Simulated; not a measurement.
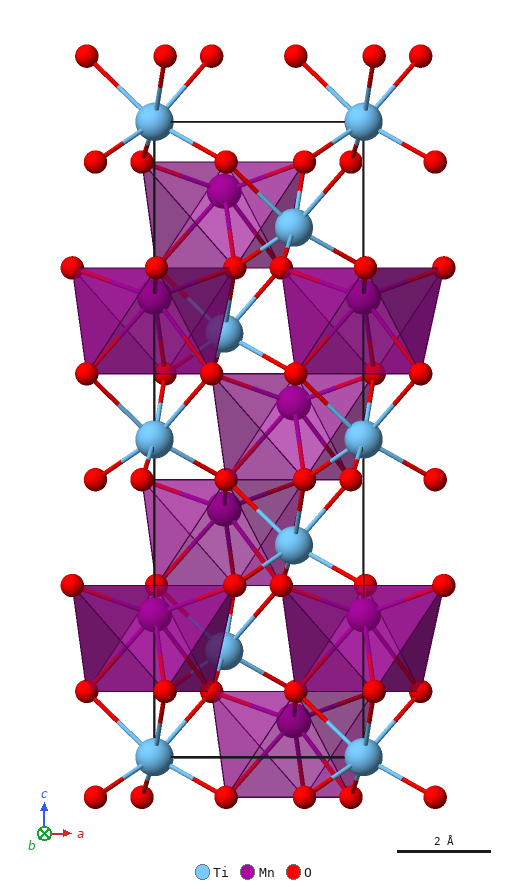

The image is a polyhedral drawing of a crystal, viewed along the b axis. The conventional unit cell is outlined; an atom on or near a face, edge or corner is repeated at each equivalent position. Some atoms of the next cells are drawn as well.

Lattice: a = 5.205 Å, b = 5.205 Å, c = 13.700 Å, α = 90.00°, β = 90.00°, γ = 120.00°.

The composition is TiMnO₃.

Question: What kind of lattice is this?

Answer: Rhombohedral (trigonal R) lattice; the crystal system is trigonal.

Question: To which atoms is each Mn bonded?

Answer: Each Mn has six O at about 2.1 to 2.3 Å. Some metal-metal contacts may not be counted.

Question: Which atoms are bonded to O?

Answer: Each O has two Ti and two Mn (about 1.9 to 2.1 Å to Ti, 2.1 to 2.3 Å to Mn).

Question: What kind of network do the bonds form?

Answer: The bonds build a three-dimensional framework.

The model was built from a structure as deposited in the Crystallography Open Database. Earlier steps of the study may have refined or changed the cell and positions. The program was used for an electronic-structure calculation on it.

The PBE single point behind this (10 atoms in its input) took 43 s (wall time) on 2 threads of Arm Neoverse V1, with a peak memory of 0.59 GiB. The command was `dft run input.yaml --threads 2 --pin off --max-ram 5120MiB --backend cpu --events-out ev --progress --plain --runs-dir out`. The host was shared with other jobs. The program was a development build.
